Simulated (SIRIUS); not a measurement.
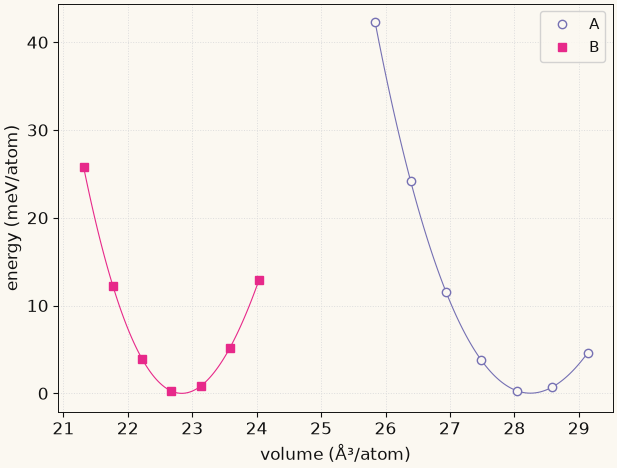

The figure compares two calculations of the energy against volume, each curve from its own zero. The first is for InAs, space group F-43m (No. 216).

The cell holds 2 atoms.

How it was computed, with SIRIUS 7.10.0: plane-wave DFT, no spin polarisation; energies at scaled volumes of the given cell, shape and fractions fixed, counted from the fit's minimum, third-order Birch-Murnaghan fit. Level: PBEsol.

k mesh 8×8×8; occupations Fermi–Dirac; smearing width 0.05 eV; potentials dojo sr pbesol 0.4.1 standard; wave cutoff 1152 eV; density cutoff 4606 eV.

In the second, In is replaced by Al on all its sites, which gives AlAs in the same structure.

**Which of A and B is the second calculation, and what did the change do?**

B. The equilibrium volume falls from 28.25 to 22.84 Å³/atom (−19 %) and the bulk modulus rises from 55.7 to 72.0 GPa (+29 %).

V0 and the bulk modulus come from third-order Birch–Murnaghan fits.

Run times: of two timed runs behind this (PBEsol equation of state; inputs of 2 atoms), the shorter took 2.7 min of wall time and the longer 7.9 min, on one thread of Arm Neoverse V2 or Intel Xeon 6975P-C (Granite Rapids). The hosts were shared with other jobs, which can slow a run.
